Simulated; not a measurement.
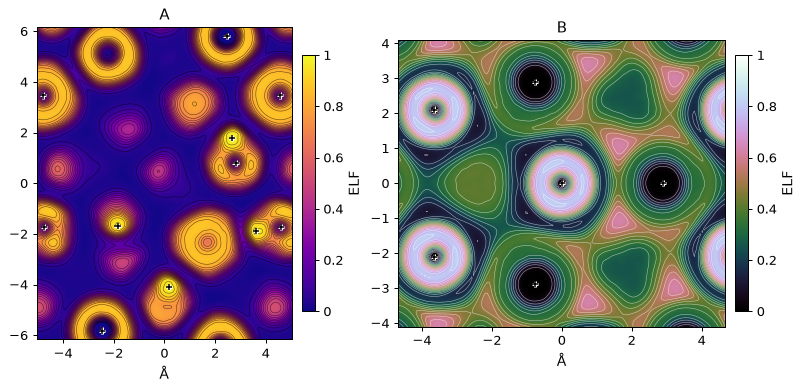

The electron localisation function of 2 systems, each on a plane through atoms (crosses mark nuclei in the plane).

The calculation used DFT LDA, scalar-relativistic, plane waves, PAW.

System 1: BaH₄Cl₂O₂, the (110) plane of the conventional cell. Space group P2₁/c.

```cif
data_structure
_symmetry_space_group_name_H-M 'P 1'
_symmetry_Int_Tables_number 1
_cell_length_a 6.5248
_cell_length_b 10.6118
_cell_length_c 9.3717
_cell_angle_alpha 90.000
_cell_angle_beta 133.112
_cell_angle_gamma 90.000
_cell_volume 473.71
loop_
_atom_site_label
_atom_site_type_symbol
_atom_site_fract_x
_atom_site_fract_y
_atom_site_fract_z
_atom_site_occupancy
Ba1 Ba 0.10832 0.71495 0.64909 1
Ba2 Ba 0.89168 0.21495 0.85091 1
Ba3 Ba 0.89168 0.28505 0.35091 1
Ba4 Ba 0.10832 0.78505 0.14909 1
H1 H 0.51511 0.94011 0.87217 1
H2 H 0.48489 0.44011 0.62783 1
H3 H 0.48489 0.05989 0.12783 1
H4 H 0.51511 0.55989 0.37217 1
H5 H 0.57353 0.87433 0.04999 1
H6 H 0.42647 0.37433 0.45001 1
H7 H 0.42647 0.12567 0.95001 1
H8 H 0.57353 0.62567 0.54999 1
H9 H 0.51542 0.86361 0.60704 1
H10 H 0.48458 0.36361 0.89296 1
H11 H 0.48458 0.13639 0.39296 1
H12 H 0.51542 0.63639 0.10704 1
H13 H 0.23323 0.93628 0.48962 1
H14 H 0.76677 0.43628 0.01038 1
H15 H 0.76677 0.06372 0.51038 1
H16 H 0.23323 0.56372 0.98962 1
Cl1 Cl 0.92078 0.91985 0.78535 1
Cl2 Cl 0.07922 0.41985 0.71465 1
Cl3 Cl 0.07922 0.08015 0.21465 1
Cl4 Cl 0.92078 0.58015 0.28535 1
Cl5 Cl 0.66452 0.90087 0.30052 1
Cl6 Cl 0.33548 0.40087 0.19948 1
Cl7 Cl 0.33548 0.09913 0.69948 1
Cl8 Cl 0.66452 0.59913 0.80052 1
O1 O 0.56401 0.85764 0.94037 1
O2 O 0.43599 0.35764 0.55963 1
O3 O 0.43599 0.14236 0.05963 1
O4 O 0.56401 0.64236 0.44037 1
O5 O 0.30683 0.84990 0.51066 1
O6 O 0.69317 0.34990 0.98934 1
O7 O 0.69317 0.15010 0.48934 1
O8 O 0.30683 0.65010 0.01066 1
```

System 2: Zr₅Sn₄, the (001) plane of the conventional cell. Space group P6₃/mcm; a cell that goes back to a database of computed crystals (as listed there, or changed since), not necessarily the ambient phase.

### Match each panel to its system.

Panel A is system 1, BaH₄Cl₂O₂: the plane holds Ba, H, Cl and O. O–H (0.99 Å): the ELF climbs to about 1 towards the hydrogen, as it does in any bond to H (a covalent bond by its length). Panel B is system 2, Zr₅Sn₄: the plane holds Zr and Sn.

Of two timed runs behind this (LDA cell relaxation; inputs of 18 to 36 atoms), the shorter took 2 min of wall time and the longer 3.3 min, on 8 threads of AMD EPYC 7R43 (Zen 3) or Intel Xeon Platinum 8259CL (Skylake/Cascade Lake). Launch command: `dft run input.yaml --threads 8 --pin off --max-ram 22528MiB --backend cpu --events-out ev --progress --plain --runs-dir out`. The hosts were shared, and the program was a development build.
